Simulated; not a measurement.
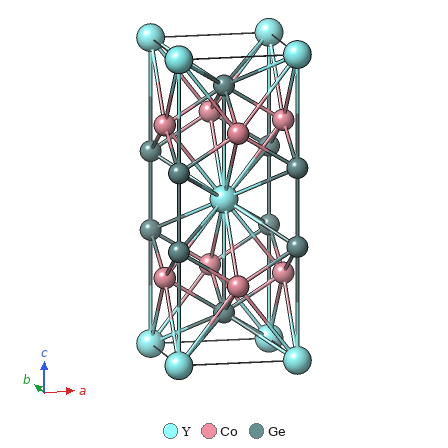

System: YCo₂Ge₂, space group I4/mmm (No. 139). The picture shows the conventional cell.

The given structure:
```
CELL_PARAMETERS angstrom
-1.96539 1.96539 5.02550
1.96539 -1.96539 5.02550
1.96539 1.96539 -5.02550
ATOMIC_POSITIONS crystal
Y 0.00000 0.00000 0.00000
Co 0.75000 0.25000 0.50000
Co 0.25000 0.75000 0.50000
Ge 0.62888 0.62888 0.00000
Ge 0.37112 0.37112 0.00000
```

How it was computed, with an electronic-structure code: volume and cell lengths of one structure relaxed by several density functionals; plane waves with PAW datasets, Γ-centred k mesh. All runs: no spin polarisation.

- occupations: Gaussian
- smearing width: 0.1 eV

The space group named is that of the starting cell.

Describe the result: the volume by functional. The cases: PBE; LDA.

LDA gives 14.82 Å³/atom, PBE 15.87 Å³/atom.

```tsv
functional	volume (Å³/atom)
PBE	15.87
LDA	14.82
```

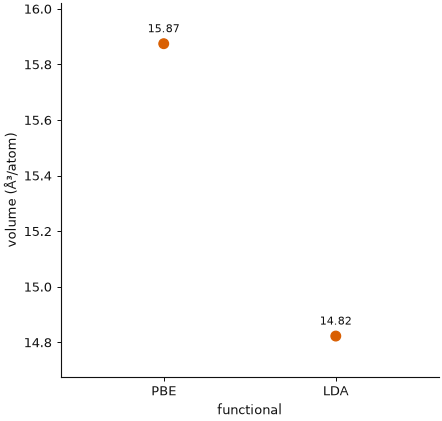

Limits of the calculation: no spin polarisation, a magnetic state may lie lower.

Wall-clock times with 5 atoms in the input, where recorded: LDA cell relaxation, 3.1 min; PBE cell relaxation, 3.8 min. They ran on one thread of Intel Xeon Platinum 8488C (Sapphire Rapids). The times give a sense of scale, and aren't a controlled comparison. The hosts were shared, so the times are rough. The program was a development build.
